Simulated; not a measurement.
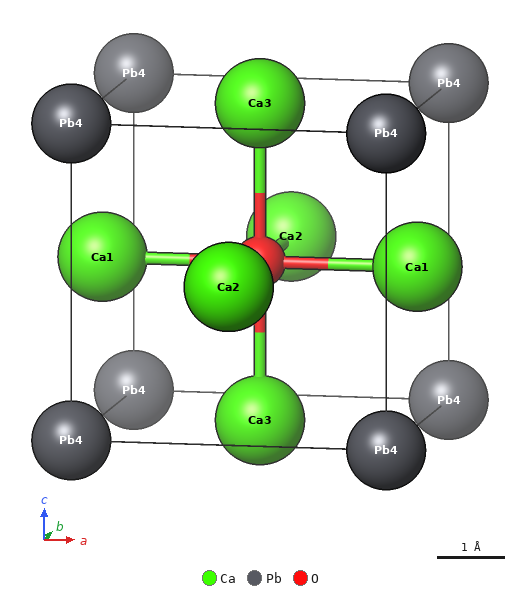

The starting point is crystalline Ca3PbO (set up in Pm-3m). Style: ball-and-stick. Shown: the cell of the calculation, slightly off an axis.

The calculation used DFT PBEsol, scalar-relativistic, plane waves, PAW. Set-up: plane-wave cutoff 420 eV; k-point mesh 8 × 8 × 8; occupations gaussian; smearing width 0.1 eV; no spin polarisation.

Now this is done to it. Uniaxial strain along a, −3.0 %, is applied. The b and c axes and the atoms are relaxed.

> What is the effect?

The energy rises by 6.9 meV per atom. Pressure: 0.0 GPa before, 1.1 GPa after. The principal stresses (compression positive) are 3.4 GPa along a and none across it. The volume changes by −1.7 %, with a 4.799 → 4.655 Å (−3.0 %), b = c 4.799 → 4.832 Å (+0.7 %). The atoms keep their places relative to the cell (all moves are under 0.005 Å). Near-neighbour distances before and after: Ca–O 2.400 → 2.328 to 2.416 Å. The space group (tolerance 0.01 Å) goes from Pm-3m (No. 221) to P4/mmm (No. 123).

Drawn alike, the variant:

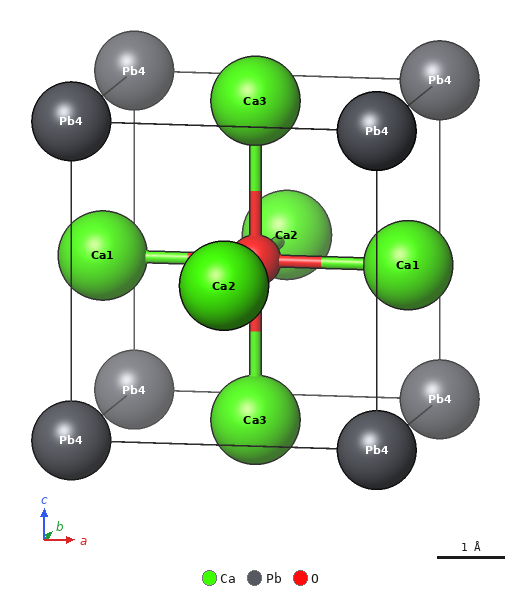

Wall time of the runs with 5 atoms in the input, where recorded: PBEsol single point, 7.7 s; PBEsol cell relaxation, 58 s. They ran on one thread of Arm Neoverse V1. This isn't a like-for-like benchmark. The hosts were shared, so the times are rough. The program was a development build.
